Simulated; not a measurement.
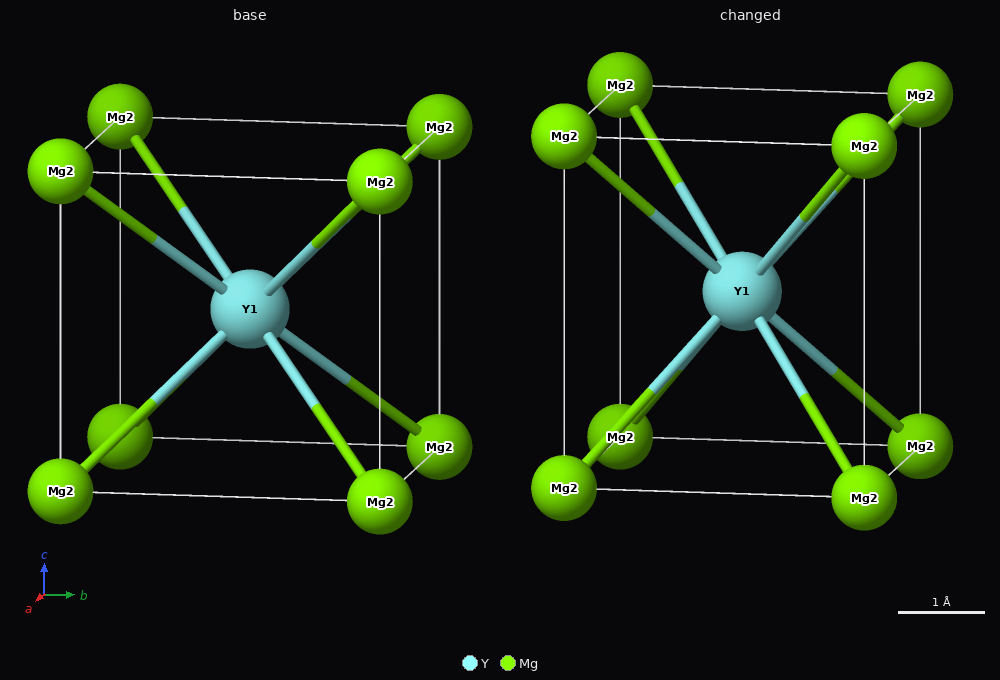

Left: crystalline YMg (set up in Pm-3m). Right: the same structure after one change, at the same scale. A ball-and-stick model of the cell of the calculation, seen from a free direction.

These are results of DFT PBE, scalar-relativistic, plane waves, PAW, not measurements. (plane-wave cutoff 420 eV; k-point mesh 12 × 12 × 12; occupations gaussian; smearing width 0.1 eV; no spin polarisation)

Q: What distinguishes the right structure from the left one?

A: Biaxial strain in the a–b plane, −6.0 %, is applied. The c axis and the atoms are relaxed.

Q: And its effect?

A: The volume changes by −2.9 %, with a = b 3.803 → 3.575 Å (−6.0 %), c 3.803 → 4.180 Å (+9.9 %). The atoms keep their places relative to the cell (all moves are under 0.005 Å). Among the bonded contacts that change: Y–Y 3.803 → 3.575 to 4.180 Å, Mg–Y 3.294 → 3.280 Å. The space group (tolerance 0.01 Å) goes from Pm-3m (No. 221) to P4/mmm (No. 123). Energy change: +23.4 meV per atom. Pressure: 0.0 GPa before, 1.4 GPa after. The principal stresses (compression positive) are 0.0 GPa along c and 2.2 GPa across it. It is metallic before and after.

Wall-clock times with 2 atoms in the input, where recorded: PBE single point, 4.3 s; PBE cell relaxation, 17 s. They ran on one thread (processor not recorded). The times give a sense of scale, and aren't a controlled comparison. The program was a development build.
